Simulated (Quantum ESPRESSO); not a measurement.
# InSe (P-6m2) in Quantum ESPRESSO: equation of state, part 2 of 2

Quantum ESPRESSO 7.5. Earlier steps stand in the parts before.

### 4 Single point, PBEsol, 31.37 Å³/atom

File pw.in:

```
&CONTROL
  calculation = 'scf'
  prefix = 'pwscf'
  outdir = './tmp'
  pseudo_dir = './pseudo'
  tprnfor = .true.
  tstress = .true.
  disk_io = 'nowf'
/
&SYSTEM
  ibrav = 0
  nat = 8
  ntyp = 2
  ecutwfc = 56
  ecutrho = 448
  nbnd = 50
  occupations = 'smearing'
  smearing = 'fd'
  degauss = 0.00367493
/
&ELECTRONS
  conv_thr = 1.6d-09
  electron_maxstep = 120
  mixing_beta = 0.5
/
ATOMIC_SPECIES
In   114.8180 in_pbesol_v1.4.uspp.F.UPF
Se    78.9710 se_pbesol_v1.uspp.F.UPF
CELL_PARAMETERS angstrom
   4.0201652126    0.0000000000    0.0000000000
  -2.0100826064    3.4815652016    0.0000000000
   0.0000000000    0.0000000000   17.9309064614
ATOMIC_POSITIONS crystal
In     0.3333333333    0.6666666667    0.0773904900
In     0.3333333333    0.6666666667    0.9226095100
In     0.0000000000    0.0000000000    0.4226063200
In     0.0000000000    0.0000000000    0.5773936800
Se     0.3333333333    0.6666666667    0.3529842800
Se     0.3333333333    0.6666666667    0.6470157200
Se     0.6666666667    0.3333333333    0.1469999300
Se     0.6666666667    0.3333333333    0.8530000700
K_POINTS automatic
8 8 2 0 0 0
```

Potentials or basis: GBRV 1.5 PBEsol.

Launch:

```bash
$ OMP_NUM_THREADS=1 mpirun -n 2 pw.x -nk 2 -in pw.in > pw.out
```

pw.out:

```text
This program is part of the open-source Quantum ESPRESSO suite
     for quantum simulation of materials; please cite
[... 13 lines left out ...]
     --------------------
     sticks:   dense  smooth     PW     G-vecs:    dense   smooth      PW
     Sum        1789     889    253               271501    95861   14715

     Using Slab Decomposition

     bravais-lattice index     =            0
     lattice parameter (alat)  =       7.5970  a.u.
     unit-cell volume          =    1693.6251 (a.u.)^3
     number of atoms/cell      =            8
     number of atomic types    =            2
     number of electrons       =        76.00
     number of Kohn-Sham states=           50
     kinetic-energy cutoff     =      56.0000  Ry
     charge density cutoff     =     448.0000  Ry
     scf convergence threshold =      1.6E-09
     mixing beta               =       0.5000
     number of iterations used =            8  plain     mixing
     Exchange-correlation= SLA  PW   PSX  PSC
                           (   1   4  10   8   0   0   0)

     celldm(1)=   7.597011  celldm(2)=   0.000000  celldm(3)=   0.000000
     celldm(4)=   0.000000  celldm(5)=   0.000000  celldm(6)=   0.000000

     crystal axes: (cart. coord. in units of alat)
               a(1) = (   1.000000   0.000000   0.000000 )
               a(2) = (  -0.500000   0.866025   0.000000 )
               a(3) = (   0.000000   0.000000   4.460241 )

     reciprocal axes: (cart. coord. in units 2 pi/alat)
               b(1) = (  1.000000  0.577350 -0.000000 )
               b(2) = (  0.000000  1.154701  0.000000 )
               b(3) = (  0.000000 -0.000000  0.224203 )

     PseudoPot. # 1 for In read from file:
     in_pbesol_v1.4.uspp.F.UPF
     Pseudo is Ultrasoft + core correction, Zval = 13.0
     Generated by new atomic code, or converted to UPF format
     Using radial grid of  889 points,  6 beta functions with:
                l(1) =   0
                l(2) =   0
[... 146 lines left out ...]
     Davidson diagonalization with overlap
     ethr =  1.49E-11,  avg # of iterations =  2.3

     End of self-consistent calculation

          k = 0.0000 0.0000 0.0000 ( 11931 PWs)   bands (ev):

    -9.3768  -9.3737  -9.1755  -9.1755  -9.1724  -9.1724  -9.0861  -9.0861
    -9.0830  -9.0830  -9.0741  -9.0741  -9.0710  -9.0710  -8.9001  -8.8953
    -8.8902  -8.8902  -8.8870  -8.8870  -8.0733  -7.9952  -7.9018  -7.8212
    -0.8344  -0.6772   1.3637   1.8481   4.0448   4.0448   4.0933   4.0933
     4.1268   4.1268   4.1308   4.1776   4.1776   5.1364   5.8101   6.6196
     7.3095   7.3444   9.5928   9.5928   9.6246   9.6246  10.8426  10.8426
    10.8933  10.8933
[... 63 lines left out ...]
    -9.4846  -9.4816  -9.3781  -9.3751  -9.3085  -9.3053  -9.1716  -9.1685
    -9.0997  -9.0966  -9.0217  -9.0186  -9.0160  -9.0129  -8.9541  -8.9509
    -8.8964  -8.8932  -8.7360  -8.7326  -7.0426  -7.0396  -6.9312  -6.9281
    -0.8490  -0.8461   0.0658   0.0674   1.8560   1.8623   2.9499   2.9679
     3.1051   3.1073   3.3080   3.3102   4.1058   4.1213   6.8685   6.9331
     7.1817   7.2901   8.9396   9.0225   9.3601   9.4035   9.9741   9.9780
    11.6471  11.7526

          k = 0.0000-0.5774 0.0000 ( 12010 PWs)   bands (ev):

    -9.5142  -9.5104  -9.4106  -9.4067  -9.3070  -9.3038  -9.1725  -9.1694
    -9.1039  -9.1008  -9.0109  -9.0078  -9.0042  -9.0011  -8.9581  -8.9549
    -8.8969  -8.8938  -8.7230  -8.7196  -6.8516  -6.8234  -6.7647  -6.7361
    -1.0875  -1.0662  -0.3421  -0.3008   1.9975   2.1186   2.9409   2.9418
     3.0246   3.1316   3.1494   3.2252   3.6345   3.7665   6.7737   6.8377
     7.0175   7.0697   8.7070   8.9797   9.0801   9.2073   9.8514  10.0437
    11.5537  12.0091

          k = 0.0000-0.5774-0.1121 ( 11996 PWs)   bands (ev):

    -9.5138  -9.5108  -9.4102  -9.4071  -9.3070  -9.3038  -9.1725  -9.1694
    -9.1040  -9.1008  -9.0109  -9.0078  -9.0042  -9.0011  -8.9580  -8.9549
    -8.8969  -8.8937  -8.7230  -8.7196  -6.8413  -6.8381  -6.7498  -6.7465
    -1.0782  -1.0759  -0.3221  -0.3210   2.0513   2.0652   2.9722   2.9744
     3.0005   3.0516   3.1868   3.1890   3.7025   3.7464   6.7004   6.7812
     7.0406   7.1876   8.7347   8.8369   9.1754   9.2049   9.9390   9.9430
    11.8392  11.9045
[... 93 lines left out ...]
    -9.5130  -9.5100  -9.4181  -9.4151  -9.3064  -9.3032  -9.1925  -9.1894
    -9.0802  -9.0771  -9.0287  -9.0256  -9.0228  -9.0196  -8.9355  -8.9323
    -8.9145  -8.9114  -8.7203  -8.7169  -6.7003  -6.6970  -6.6232  -6.6198
    -0.9408  -0.9388  -0.1623  -0.1619   1.5218   1.5301   1.8746   1.8880
     2.7226   2.7245   3.2594   3.2839   3.6397   3.6757   7.2609   7.2729
     7.7835   7.7844   8.7390   8.7776   9.7431   9.8426  10.6336  10.6515
    11.3436  11.3657

     the Fermi energy is     5.4998 ev

!    total energy              =    -706.24804027 Ry
     estimated scf accuracy    <          7.0E-10 Ry
     smearing contrib. (-TS)   =      -0.00000189 Ry
     internal energy E=F+TS    =    -706.24803837 Ry

     The total energy is F=E-TS. E is the sum of the following terms:
     one-electron contribution =    -335.24257858 Ry
     hartree contribution      =     214.25912818 Ry
     xc contribution           =    -267.17739245 Ry
     ewald contribution        =    -318.08719551 Ry

     convergence has been achieved in  11 iterations

     Forces acting on atoms (cartesian axes, Ry/au):

     atom    1 type  1   force =     0.00000000    0.00000000   -0.00516770
     atom    2 type  1   force =     0.00000000    0.00000000    0.00516770
     atom    3 type  1   force =     0.00000000   -0.00000000    0.00513242
     atom    4 type  1   force =    -0.00000000   -0.00000000   -0.00513242
     atom    5 type  2   force =     0.00000000    0.00000000   -0.00655729
     atom    6 type  2   force =     0.00000000    0.00000000    0.00655729
     atom    7 type  2   force =     0.00000000    0.00000000    0.00656964
     atom    8 type  2   force =    -0.00000000   -0.00000000   -0.00656964

     Total force =     0.016686     Total SCF correction =     0.000097

     Computing stress (Cartesian axis) and pressure

          total   stress  (Ry/bohr**3)                   (kbar)     P=       -0.34
  -0.00000849  -0.00000000  -0.00000000           -1.25       -0.00       -0.00
  -0.00000000  -0.00000849  -0.00000000           -0.00       -1.25       -0.00
   0.00000000   0.00000000   0.00001005            0.00        0.00        1.48

=------------------------------------------------------------------------------=
   JOB DONE.
=------------------------------------------------------------------------------=
```

Wall time 3.3 min (2 MPI ranks of Arm Neoverse V2, shared host); peak memory 1.4 GiB.

What came out:

```
Free energy            : -9608.9941 eV
Pressure               : 0.0 GPa
Largest force          : 0.169 eV/Å
Band gap on the k mesh : 0.67 eV, direct
```

Caveat: spin-orbit coupling is left out, which moves the levels of the heavy elements; this functional lacks dispersion, which binds the layers, so the pressure and a relaxed spacing across them are unreliable.

### 5 Single point, PBEsol, 32.01 Å³/atom

pw.in: that of step 4 with these lines changed.

```diff
@@ -29,5 +29,5 @@
 CELL_PARAMETERS angstrom
-   4.0201652126    0.0000000000    0.0000000000
-  -2.0100826064    3.4815652016    0.0000000000
-   0.0000000000    0.0000000000   17.9309064614
+   4.0473293151    0.0000000000    0.0000000000
+  -2.0236646576    3.5050900044    0.0000000000
+   0.0000000000    0.0000000000   18.0520649100
 ATOMIC_POSITIONS crystal
```

Launch:

```bash
$ OMP_NUM_THREADS=1 mpirun -n 2 pw.x -nk 2 -in pw.in > pw.out
```

Wall time 3.5 min (2 MPI ranks of Arm Neoverse V2, shared host); peak memory 1.4 GiB.

The run converged. Its results:

```yaml
Free_energy: -9608.9816 eV
Pressure: -0.9 GPa
Largest_force: 0.067 eV/Å
Band_gap_on_the_k_mesh: 0.62 eV, direct
```

Caveat: spin-orbit coupling is left out, which moves the levels of the heavy elements; this functional lacks dispersion, which binds the layers, so the pressure and a relaxed spacing across them are unreliable.

### 6 Single point, PBEsol, 32.65 Å³/atom

pw.in: that of step 5 with these lines changed.

```diff
@@ -29,5 +29,5 @@
 CELL_PARAMETERS angstrom
-   4.0473293151    0.0000000000    0.0000000000
-  -2.0236646576    3.5050900044    0.0000000000
-   0.0000000000    0.0000000000   18.0520649100
+   4.0741336016    0.0000000000    0.0000000000
+  -2.0370668009    3.5283031975    0.0000000000
+   0.0000000000    0.0000000000   18.1716184929
 ATOMIC_POSITIONS crystal
```

Potentials or basis: GBRV 1.5 PBEsol.

Launch:

```bash
$ OMP_NUM_THREADS=1 mpirun -n 2 pw.x -nk 2 -in pw.in > pw.out
```

Wall time 3.5 min (2 MPI ranks of Arm Neoverse V2, shared host); peak memory 1.4 GiB.

It converged, with:

```yaml
Free_energy: -9608.9420 eV
Pressure: -1.7 GPa
Largest_force: 0.134 eV/Å
Band_gap_on_the_k_mesh: 0.58 eV, direct
```

Caveat: spin-orbit coupling is left out, which moves the levels of the heavy elements; this functional lacks dispersion, which binds the layers, so the pressure and a relaxed spacing across them are unreliable.

### 7 Single point, PBEsol, 33.29 Å³/atom

pw.in: that of step 6 with these lines changed.

```diff
@@ -29,5 +29,5 @@
 CELL_PARAMETERS angstrom
-   4.0741336016    0.0000000000    0.0000000000
-  -2.0370668009    3.5283031975    0.0000000000
-   0.0000000000    0.0000000000   18.1716184929
+   4.1005897560    0.0000000000    0.0000000000
+  -2.0502948780    3.5512148992    0.0000000000
+   0.0000000000    0.0000000000   18.2896193219
 ATOMIC_POSITIONS crystal
```

Launch:

```bash
$ OMP_NUM_THREADS=1 mpirun -n 2 pw.x -nk 2 -in pw.in > pw.out
```

Wall time 3.5 min (2 MPI ranks of Arm Neoverse V2, shared host); peak memory 1.4 GiB.

Results (log left out):

* Free energy: -9608.8783 eV
* Pressure: -2.4 GPa
* Largest force: 0.268 eV/Å
* Band gap on the k mesh: 0.54 eV, direct

Caveat: spin-orbit coupling is left out, which moves the levels of the heavy elements; this functional lacks dispersion, which binds the layers, so the pressure and a relaxed spacing across them are unreliable.

### 8 Single point, PBEsol, 33.93 Å³/atom

pw.in: that of step 7 with these lines changed.

```diff
@@ -29,5 +29,5 @@
 CELL_PARAMETERS angstrom
-   4.1005897560    0.0000000000    0.0000000000
-  -2.0502948780    3.5512148992    0.0000000000
-   0.0000000000    0.0000000000   18.2896193219
+   4.1267088662    0.0000000000    0.0000000000
+  -2.0633544332    3.5738347122    0.0000000000
+   0.0000000000    0.0000000000   18.4061168534
 ATOMIC_POSITIONS crystal
```

Launch:

```bash
$ OMP_NUM_THREADS=1 mpirun -n 2 pw.x -nk 2 -in pw.in > pw.out
```

Wall time 3.5 min (2 MPI ranks of Arm Neoverse V2, shared host); peak memory 1.5 GiB.

Results (log left out):

```
Free energy            : -9608.7932 eV
Pressure               : -3.1 GPa
Largest force          : 0.392 eV/Å
Band gap on the k mesh : 0.50 eV, direct
```

Caveat: spin-orbit coupling is left out, which moves the levels of the heavy elements; this functional lacks dispersion, which binds the layers, so the pressure and a relaxed spacing across them are unreliable.

### 9 Equation of state, PBEsol

Potentials or basis: GBRV 1.5 PBEsol.

No new run: the results of the series are fitted here.

What came out:

- Equilibrium volume: 31.42 Å³/atom
- Bulk modulus at fixed shape and positions: 46 GPa
- Pressure derivative of the bulk modulus: 4.8

Energy against volume, from the lowest point:
```tsv
volume (Å³/atom)	energy (meV/atom)
30.091	8.78
30.731	2.25
31.371	0.00
32.011	1.56
32.652	6.51
33.292	14.47
33.932	25.11
```

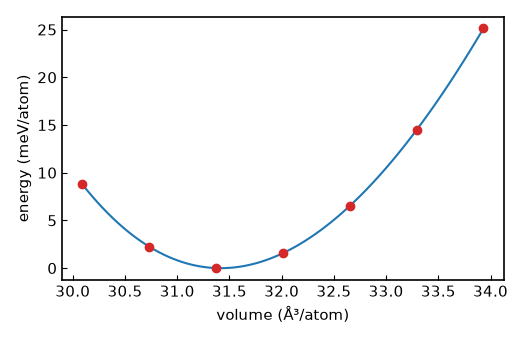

The points and the Birch-Murnaghan fit.

Caveat: the cell was scaled at fixed shape and fractional positions, which overstates the stiffness of a crystal with free parameters, most of all of layers and chains; this functional lacks dispersion, which binds the layers, so the pressure and a relaxed spacing across them are unreliable.
